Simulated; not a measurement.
System: KNiF$_{3}$.

Input file:

```
crystal:
  lattice:
    - [4.0784512897, 0.0, 0.0]
    - [0.0, 4.0784512897, 0.0]
    - [0.0, 0.0, 4.0784512897]
  atoms:
    - { symbol: Ni, position: [0.5, 0.5, 0.5], spin: 1.0 }
    - { symbol: K, position: [0.0, 0.0, 0.0] }
    - { symbol: F, position: [0.5, 0.0, 0.5] }
    - { symbol: F, position: [0.0, 0.5, 0.5] }
    - { symbol: F, position: [0.5, 0.5, 0.0] }
hamiltonian:
  xc: pbesol
  pseudopotentials: { kind: paw }
magnetization:
  spin_polarized: true
kpoints:
  mp_grid: { grid: [7, 7, 7] }
scf:
  occupations: { method: fermi_dirac, width: 0.05 }
output:
  forces: true
  stress: true
  eigenvalues: true
  write_density: true
  write_potential: true
  elf: true
  volumetric_format: npy
```

Run with:

```sh
dft run input.yaml --threads 2 --pin off --max-ram 5632MiB --backend cpu --events-out ev --progress --plain --runs-dir out
```

Below, planes, directions and counts refer to the conventional cell (a = 4.08 Å, b = 4.08 Å, c = 4.08 Å, α = 90.00°, β = 90.00°, γ = 90.00°).

Space group Pm-3m; computed pressure about −4 GPa in this cell; spin-polarised.

The calculation used Kohn-Sham DFT of a periodic cell, PBEsol, built-in PAW.

**Predict the valence pseudo-density, electron localisation function and spin density between the atoms.**

Ni–F (2.04 Å): the density is about 0.42 e/Å³ at the midpoint; the ELF peaks at about 0.80 in the valence shell of F, 0.6 Å from its nucleus, and is about 0.10 at the midpoint; no shared electron pair shows on this line.
K–F (2.88 Å): the density is about 0.07 e/Å³ at the midpoint; the ELF is about 0 at the midpoint; a closed-shell, largely ionic contact.
The spin density sits on Ni: +1.7 μB in one cell of 5 atoms, with smaller moments on F (up to +0.08 μB): parallel moments, as they must be, since the calculation's own cell holds one magnetic site. The cell of the calculation (5 atoms) carries 2.0 μB of net spin moment.

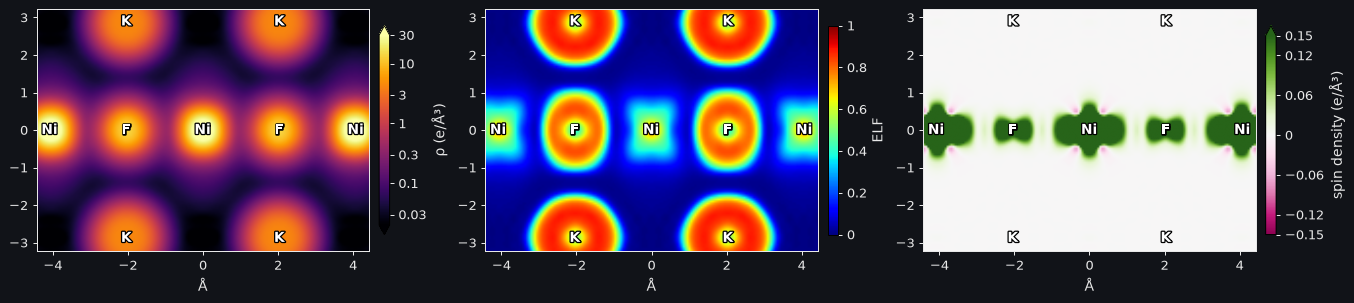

Computed valence pseudo-density, electron localisation function and spin density on the (101) plane of the conventional cell, in this order. 

In a PAW calculation such maps are meaningful between the atoms, not at the nuclei.

Run time: the PBEsol single point behind this (5 atoms in its input) needed 7.4 s of wall time on 2 threads of Arm Neoverse V1, with a peak memory of 0.38 GiB. The host was shared with other jobs. The program was a development build.
